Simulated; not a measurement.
System: SnO (space group P4/nmm).

Method: plane-wave DFT, no spin polarisation; energies at scaled volumes of the given cell, shape and fractions fixed, counted from the fit's minimum, third-order Birch-Murnaghan fit. All runs: no spin polarisation.

- k mesh: 7×7×6
- occupations: Fermi–Dirac
- smearing width: 0.05 eV
- potentials: built-in PAW

Settings that differ: r2SCAN: density cutoff 2000 eV, wave cutoff 500 eV; LDA: density cutoff 1680 eV, wave cutoff 420 eV; PBE: density cutoff 1680 eV, wave cutoff 420 eV.

Describe the result: the pressure against volume, with one curve for each functional. The cases: r2SCAN; LDA; PBE.

The fitted equilibrium volumes, smallest first, are LDA 17.163, r2SCAN 17.686, PBE 18.480 Å³/atom. The fitted bulk moduli, smallest first, are PBE 84.3, r2SCAN 98.2, LDA 102.5 GPa. For r2SCAN, the pressure falls from 6.36 GPa at volume 16.70 Å³/atom to −5.39 GPa at 18.84 Å³/atom, and changes sign near 17.69 Å³/atom. For LDA, the pressure falls from 2.96 GPa at volume 16.70 Å³/atom to −7.78 GPa at 18.84 Å³/atom, and changes sign near 17.17 Å³/atom.

r2SCAN:
```
volume (Å³/atom)  pressure (GPa)
           16.70            6.36
           17.06            3.84
           17.41            1.58
           17.77           -0.46
           18.12           -2.28
           18.48           -3.92
           18.84           -5.39
```

LDA:
```
volume (Å³/atom)  pressure (GPa)
           16.70            2.96
           17.06            0.64
           17.41           -1.44
           17.77           -3.29
           18.12           -4.96
           18.48           -6.45
           18.84           -7.78
```

PBE:
```
volume (Å³/atom)  pressure (GPa)
           16.70           10.61
           17.06            8.03
           17.41            5.70
           17.77            3.60
           18.12            1.70
           18.48           -0.01
           18.84           -1.54
```

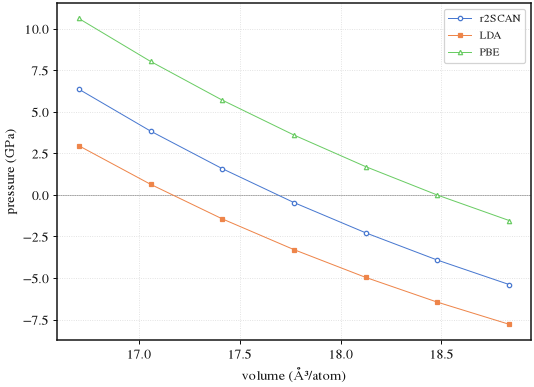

Limits of the calculation: the atomic fractions, and in a volume scan the shape, are frozen while scaling, which makes layered, chain and framework solids too stiff.

Wall time of the runs with 4 atoms in the input: PBE single point (7 runs), 1.8 to 2.9 s each; LDA single point (7 runs), 1.8 to 2.8 s each; r2SCAN single point (7 runs), 5 to 6.2 s each; PBE equation of state, 16 s; LDA equation of state, 17 s; r2SCAN equation of state, 39 s. They ran on 2 threads of Arm Neoverse V2. Each time covers all that its run computed. The hosts were shared, so the times are rough. The program was a development build.
